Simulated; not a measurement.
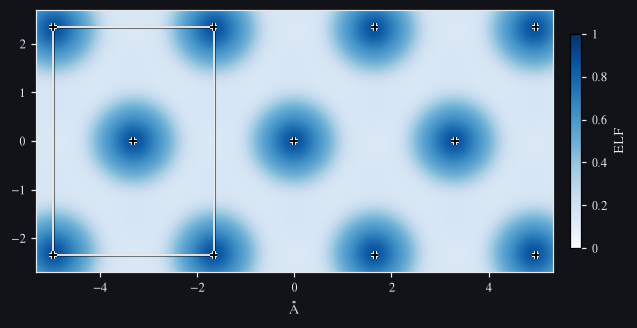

The electron localisation function on a plane through atoms (crosses mark nuclei in the plane).

Theory: DFT r2SCAN, scalar-relativistic, plane waves, PAW.

Candidates:
A. Ag, a = 3.31 Å, b = 4.68 Å, c = 4.68 Å, α = 90.00°, β = 90.00°, γ = 90.00°. Space group Cmcm; a cell that goes back to a database of computed crystals (as listed there, or changed since), not necessarily the ambient phase; computed pressure about −3 GPa in this cell.
B. AlGa₃N₄, a = 6.32 Å, b = 6.32 Å, c = 4.47 Å, α = 90.00°, β = 90.00°, γ = 90.00°. Space group Cmm2; a structure from a database of computed crystals, not necessarily the ambient phase; changed on purpose from its base cell (atom 2 (Ga) moved -0.100 A along Cartesian [0 0 1]); not relaxed (largest force 1.8 eV/Å).
C. Al, a = 2.82 Å, b = 2.82 Å, c = 9.26 Å, α = 90.00°, β = 90.00°, γ = 120.00°. Space group P6₃/mmc; a cell that goes back to a database of computed crystals (as listed there, or changed since), not necessarily the ambient phase.

Which system is this?

Candidate A: Ag on the (001) plane of the conventional cell, which holds Ag. Ag–Ag (2.87 Å): the ELF is about 0.15 at the midpoint; no shared electron pair shows on this line.

Wall time of the runs: r2SCAN single point (2 runs, 2 to 8 atoms), 22 to 27 s each on 2 threads of Arm Neoverse V2; r2SCAN cell relaxation (4 atoms), 64 s on one thread of Intel Xeon Platinum 8259CL (Skylake/Cascade Lake). Each time covers all that its run computed. The hosts were shared, and the program was a development build.
